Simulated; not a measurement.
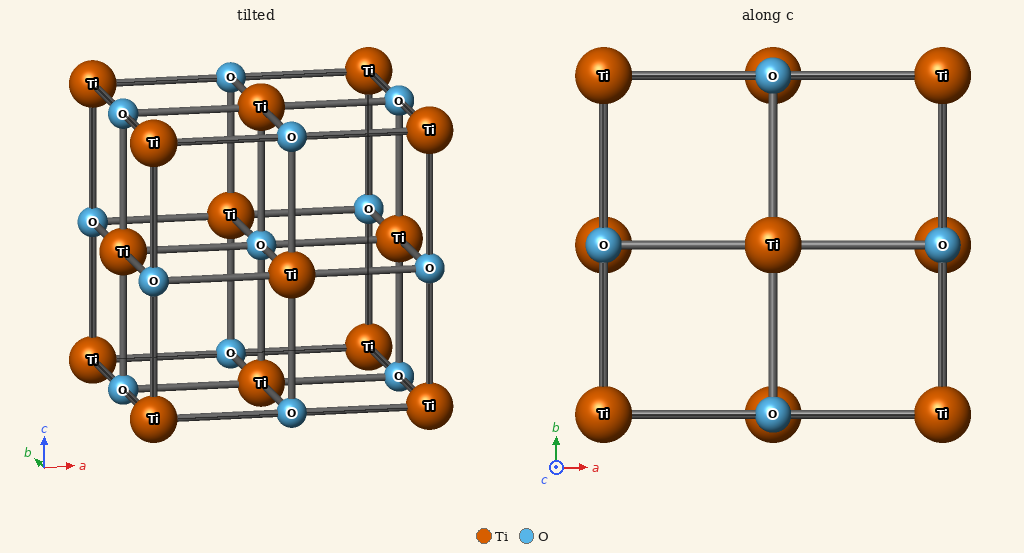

Drawn in the ball-and-stick manner and seen slightly off an axis and along the c axis. The edges of the conventional unit cell are marked. Cell: a = 4.940 Å, b = 4.940 Å, c = 4.940 Å, α = 90.00°, β = 90.00°, γ = 90.00°.

What can be read from this drawing?

The formula is TiO. The atoms follow space group Fm-3m (No. 225); the Bravais lattice is face-centred cubic. This arrangement goes by the name rock salt (NaCl type). In the cell are 4 Ti, 4 O, which makes 4 formula units. Ti bonds to six O in an octahedral arrangement at about 2.5 Å. O is linked to six Ti in an octahedral arrangement at about 2.5 Å. Some metal-metal contacts may not be counted. The bonds build a three-dimensional framework.

The model was built from a structure listed in the Materials Project, with elements exchanged, so it need not be a known form of the compound. The cell was then strained or its atoms displaced on purpose. The program was used for an electronic-structure calculation on it.

At this level of theory the cell isn't at rest (stretched, at -31 GPa), so its distances can differ from those at equilibrium, the more so the softer the solid.

The PBE single point behind this (2 atoms in its input) took 10 s of wall time on one thread (processor not recorded). The program was a development build.
